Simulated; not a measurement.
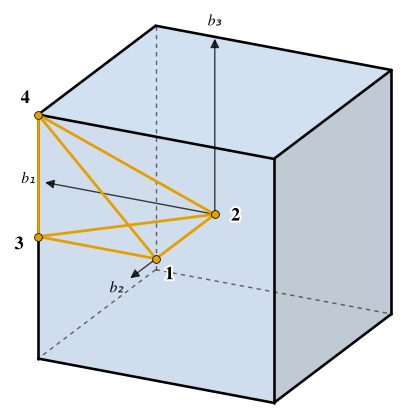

Crystal: In, the input geometry of an electronic-structure calculation (not necessarily at equilibrium); the starting structure was generated, so it need not be a known form of this composition. The first Brillouin zone of a simple cubic lattice (cP; extended symbol cP2) is drawn with its special points numbered. Geometry calculated from the standardised cell; symmetry tolerance 0.002 Å.

a = 6.008 Å, b = 6.008 Å, c = 6.008 Å, α = 90.00°, β = 90.00°, γ = 90.00°.

Labels and path follow the convention of Hinuma et al. (2017), as computed by seekpath; the arrows show the directions of the reciprocal primitive vectors b₁, b₂, b₃, in which coordinates are given.

**Which special point is each number?**

```tsv
no.	label	coordinates
1	X	(0, 1/2, 0)
2	Γ	(0, 0, 0)
3	M	(1/2, 1/2, 0)
4	R	(1/2, 1/2, 1/2)
```

Timing: the run behind this (8 atoms in its input) took 25 s of wall time on 2 threads (processor not recorded). The program was a development build.
